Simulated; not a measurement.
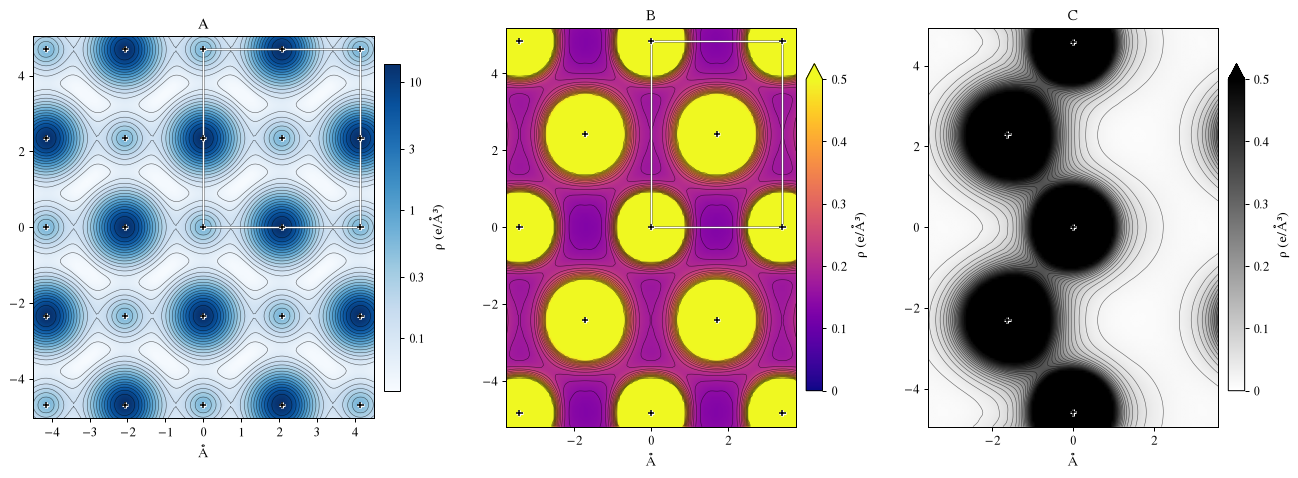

The valence pseudo-density of 3 systems, each on a plane through atoms (crosses mark nuclei in the plane).

Level of theory: DFT PBEsol, scalar-relativistic, plane waves, PAW.

System 1: TiMo, the (101̄) plane of the conventional cell. Space group Pm-3m; changed on purpose from its base cell (Pd replaced by Mo, lengths x 1.030, strained and moved within the space group); computed pressure about −30 GPa in this cell; computed without spin polarisation.

System 2: CdTe, the (011) plane of the conventional cell. Space group F-43m.

System 3: HF, the (010) plane of the conventional cell. Space group Fmmm; changed on purpose from its base cell (Cl replaced by F, lengths x 0.797, strained and moved within the space group); computed pressure about −23 GPa in this cell.

```yaml
crystal:
  lattice:
    - [4.14970, 0.00000, 0.00000]
    - [0.00000, 0.00000, -4.48661]
    - [0.00000, 4.69248, 0.00000]
  atoms:
    - { symbol: H, position: [0.50000, 0.50000, 0.00000] }
    - { symbol: H, position: [0.00000, 0.50000, 0.50000] }
    - { symbol: H, position: [0.00000, 0.00000, 0.00000] }
    - { symbol: H, position: [0.50000, 0.00000, 0.50000] }
    - { symbol: F, position: [0.00000, 0.50000, 0.00000] }
    - { symbol: F, position: [0.50000, 0.50000, 0.50000] }
    - { symbol: F, position: [0.50000, 0.00000, 0.00000] }
    - { symbol: F, position: [0.00000, 0.00000, 0.50000] }
```

> Which map belongs to which system?

Panel A is system 3, HF: the plane holds H and F. F–H (2.07 Å): ρ at the midpoint is about 0.23 e/Å³. Panel B is system 1, TiMo: the plane holds Ti and Mo. Ti–Mo (2.96 Å): the density is about 0.21 e/Å³ at the midpoint. Panel C is system 2, CdTe: the plane holds Cd and Te. Cd–Te (2.81 Å): ρ is about 0.35 e/Å³ halfway.

Wall times with 2 atoms in the input: PBEsol single point (2 runs), 8.2 to 12 s each on one thread (processor not recorded); PBEsol cell relaxation, 10 s on 2 threads of Arm Neoverse V2. Launch command of the longest: `dft run input.yaml --threads 1 --pin off --max-ram 1331MiB --backend cpu --events-out ev --progress --plain --runs-dir out`. The times give a sense of scale, and aren't a controlled comparison. Some hosts were shared, so the times are rough. The program was a development build.
